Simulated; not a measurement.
The structure in question:

```cif
data_structure
_symmetry_space_group_name_H-M 'P 1'
_symmetry_Int_Tables_number 1
_cell_length_a 5.8697
_cell_length_b 5.8697
_cell_length_c 5.8697
_cell_angle_alpha 90.000
_cell_angle_beta 90.000
_cell_angle_gamma 90.000
_cell_volume 202.23
loop_
_atom_site_label
_atom_site_type_symbol
_atom_site_fract_x
_atom_site_fract_y
_atom_site_fract_z
_atom_site_occupancy
Y1 Y 0.50000 0.00000 0.00000 1
Se1 Se 0.00000 0.00000 0.00000 1
Y2 Y 0.50000 0.50000 0.50000 1
Se2 Se 0.00000 0.50000 0.50000 1
Y3 Y 0.00000 0.00000 0.50000 1
Se3 Se 0.50000 0.00000 0.50000 1
Y4 Y 0.00000 0.50000 0.00000 1
Se4 Se 0.50000 0.50000 0.00000 1
```

Work out the structure from the coordinates.

Its composition is YSe. Space group Fm-3m (No. 225), lattice face-centred cubic. Prototype: rock salt (NaCl type). The cell has 8 atoms, namely 4 Y, 4 Se. Y is coordinated by six Se in an octahedral arrangement at 2.93 Å. Each Se has six Y in an octahedral arrangement at 2.93 Å. The bonds build a three-dimensional framework.

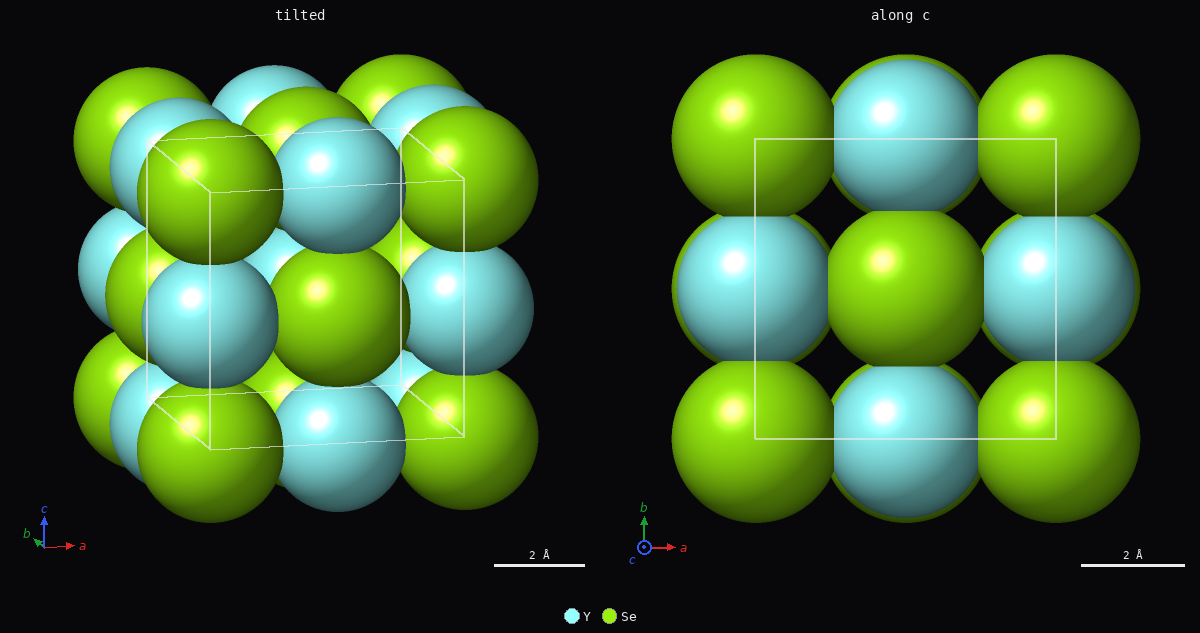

Shown here is a space-filling view of the crystal, taken slightly off an axis and along the c axis. One conventional unit cell is framed, with atoms on its boundary repeated. Colours: yttrium light teal, selenium green.

The model was built from a structure listed in the Materials Project. The cell was then strained or its atoms displaced on purpose. The program was used for an electronic-structure calculation on it.

Timing: the run behind this (2 atoms in its input) took 15 s of wall time on one thread (processor not recorded). The program was a development build.
